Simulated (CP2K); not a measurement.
**Energy of AlAs along an even scaling of the cell**

System: AlAs (F-43m, 2 atoms in the cell).
Method: Kohn-Sham DFT of a periodic cell, PBEsol, GTH-PBE with UZH-TZVP basis, no spin polarisation (CP2K 2026.2).

The 6 runs differ only in the geometry, by an even scaling of the cell at fixed fractional positions. The structure derives from an entry of the Crystallography Open Database.

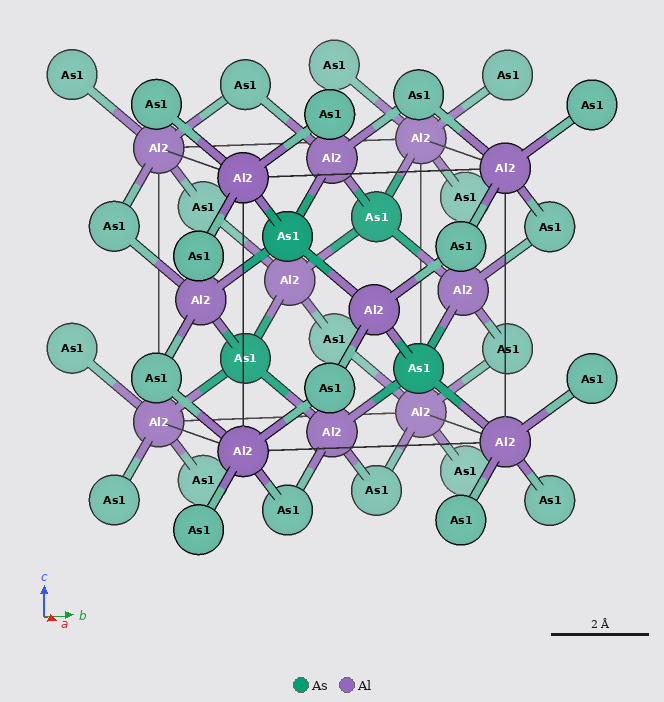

Figure 1. The structure of run 4 (ball-and-stick view of the cell 4 times as large as that of the calculation, set on its symmetry axes, seen slightly off an axis; neighbours outside the cell are drawn fainter; atoms are numbered from 1 in the order of the input).

## Input of run 4
```
&GLOBAL
  PROJECT alas_eos
  RUN_TYPE ENERGY_FORCE
  PRINT_LEVEL LOW
&END GLOBAL
&FORCE_EVAL
  METHOD QS
  STRESS_TENSOR ANALYTICAL
  &DFT
    BASIS_SET_FILE_NAME BASIS_MOLOPT_UZH
    POTENTIAL_FILE_NAME POTENTIAL_UZH
    WFN_RESTART_FILE_NAME previous-RESTART.kp
    &MGRID
      CUTOFF 450
      REL_CUTOFF 60
      NGRIDS 5
    &END MGRID
    &QS
      METHOD GPW
      EPS_DEFAULT 1.0E-10
    &END QS
    &KPOINTS
      SCHEME MONKHORST-PACK 8 8 8
      GAMMA_CENTERED T
      SYMMETRY T
      SYMMETRY_BACKEND SPGLIB
    &END KPOINTS
    &SCF
      SCF_GUESS RESTART
      EPS_SCF 1.0E-6
      MAX_SCF 100
      ADDED_MOS 10
      CHOLESKY OFF
      EPS_EIGVAL 1.0E-7
      &DIAGONALIZATION ON
        ALGORITHM STANDARD
      &END DIAGONALIZATION
      &MIXING ON
        METHOD BROYDEN_MIXING
        ALPHA 0.4
        BETA 1.5
        NBUFFER 8
      &END MIXING
      &SMEAR ON
        METHOD FERMI_DIRAC
        ELECTRONIC_TEMPERATURE 580.23
      &END SMEAR
    &END SCF
    &XC
      &XC_FUNCTIONAL
        &GGA_X_PBE_SOL
        &END GGA_X_PBE_SOL
        &GGA_C_PBE_SOL
        &END GGA_C_PBE_SOL
      &END XC_FUNCTIONAL
    &END XC
    &PRINT
      &KPOINTS ON
      &END KPOINTS
      &MULLIKEN ON
      &END MULLIKEN
      &MO ON
        ENERGIES T
        OCCUPATION_NUMBERS T
        &EACH
          QS_SCF 0
        &END EACH
        ADD_LAST NUMERIC
      &END MO
    &END PRINT
  &END DFT
  &SUBSYS
    &CELL
      A 4.0292993829 0.0000000000 0.0000000000
      B 2.0146496915 3.4894756251 0.0000000000
      C 2.0146496915 1.1631585417 3.2899091697
      PERIODIC XYZ
    &END CELL
    &COORD
      SCALED
      As  0.7500000000 0.7500000000 0.7500000000
      Al  0.0000000000 0.0000000000 0.0000000000
    &END COORD
    &KIND As
      BASIS_SET TZVP-MOLOPT-PBE-GTH-q5
      POTENTIAL GTH-PBE-q5
    &END KIND
    &KIND Al
      BASIS_SET TZVP-MOLOPT-PBE-GTH-q3
      POTENTIAL GTH-PBE-q3
    &END KIND
    &PRINT
      &ATOMIC_COORDINATES ON
      &END ATOMIC_COORDINATES
      &CELL ON
      &END CELL
    &END PRINT
  &END SUBSYS
  &PRINT
    &FORCES ON
    &END FORCES
    &STRESS_TENSOR ON
    &END STRESS_TENSOR
  &END PRINT
&END FORCE_EVAL
```

Command:
```bash
OMP_NUM_THREADS=2 cp2k.psmp -i alas_eos.inp -o alas_eos.out
```

Run 3 differs from it as follows:
```diff
-      A 4.0292993829 0.0000000000 0.0000000000
-      B 2.0146496915 3.4894756251 0.0000000000
-      C 2.0146496915 1.1631585417 3.2899091697
+      A 3.9759248946 0.0000000000 0.0000000000
+      B 1.9879624473 3.4432519623 0.0000000000
+      C 1.9879624473 1.1477506541 3.2463290824
```

## Results, with one run withheld

| run | volume per atom (Å³) | free energy per atom, from the lowest run given (meV) | pressure (GPa) | gap on the mesh (eV) |
| --- | --- | --- | --- | --- |
| 1 | 21.314 | 48.41 | 7.95 | 1.18 |
| 2 | 21.768 | 28.81 | 5.93 | 1.22 |
| 3 | 22.221 | ? | ? | ? |
| 4 | 23.128 | 0.71 | 0.94 | 1.33 |
| 5 | 23.582 | 0.00 | −0.41 | 1.36 |
| 6 | 24.035 | 2.94 | −1.64 | 1.39 |

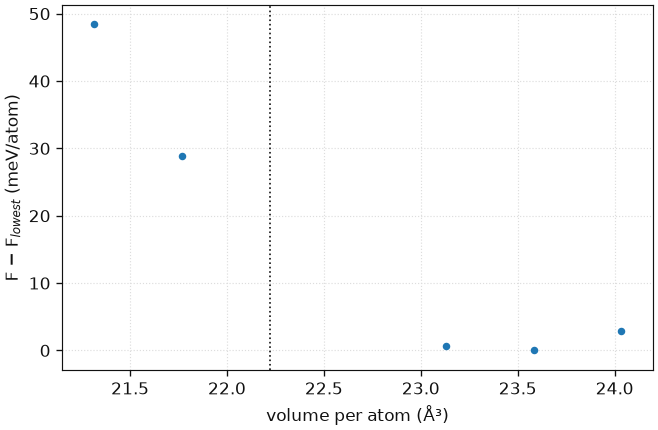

Figure 2. Free energy per atom of the runs given; the dotted line marks run 3.

Fit the runs given and predict run 3.

A cubic polynomial in V^(−2/3) (the Birch–Murnaghan form), fitted to the 5 runs given, misses them by under 0.01 meV per atom. With x = V^(−2/3) − 0.12464 Å⁻², it reads F = 4.7203 + 3868.8 x + 7.6244e+05 x² + 2.1007e+05 x³ (meV per atom). At run 3 it gives 14.69 meV per atom, and the run itself gives 14.66. The slope of the fit gives a pressure −dF/dV of 4.10 GPa there, and the run prints 4.10 GPa. The fit has its minimum at 23.438 Å³ per atom, where V d²F/dV² gives 68.9 GPa: the bulk modulus at this level, since symmetry fixes the shape and the positions. The gap on the mesh goes, without turning, from 1.18 eV in run 1 to 1.39 eV in run 6; run 3 has 1.26 eV. These are gaps of this functional on this mesh, which can miss the band edges; they aren't the measured gap.

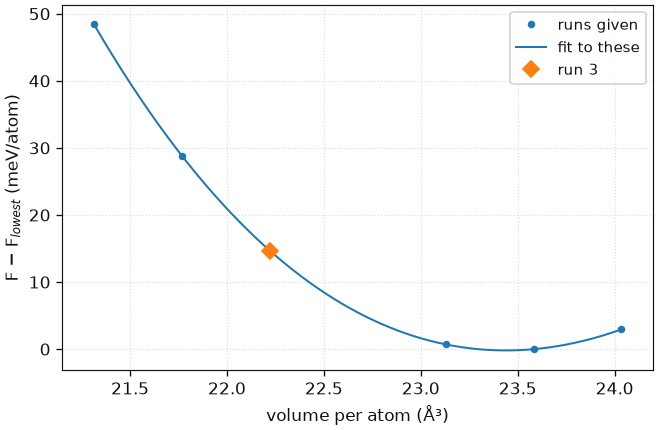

Figure 3. The fit and the withheld run.

## Some lines of the output (run 3)
```
[...]
  Step     Update method      Time    Convergence         Total energy    Change
  Fermi energy:                                                 0.17054021279772
  Total energy:                                                -8.39820110110152
  Total energy (extrapolated to T->0):                         -8.39820109988258
 MO| E(Fermi):            0.170540 a.u.          4.640635 eV
 MO| Band gap:            0.150346 a.u.          4.091126 eV
 MO| Band gap:            0.133478 a.u.          3.632124 eV
 MO| Band gap:            0.140451 a.u.          3.821853 eV
 MO| Band gap:            0.145571 a.u.          3.961186 eV
 MO| Band gap:            0.152978 a.u.          4.162742 eV
 MO| Band gap:            0.177988 a.u.          4.843300 eV
 MO| Band gap:            0.199933 a.u.          5.440443 eV
 MO| Band gap:            0.205665 a.u.          5.596440 eV
 MO| Band gap:            0.186671 a.u.          5.079589 eV
```

Timing: 6 timed runs behind this (PBEsol single point; inputs of 2 atoms) took 11 to 14 s of wall time each (median 12 s), on 2 threads of Arm Neoverse V2. The hosts were shared, so the times are rough.
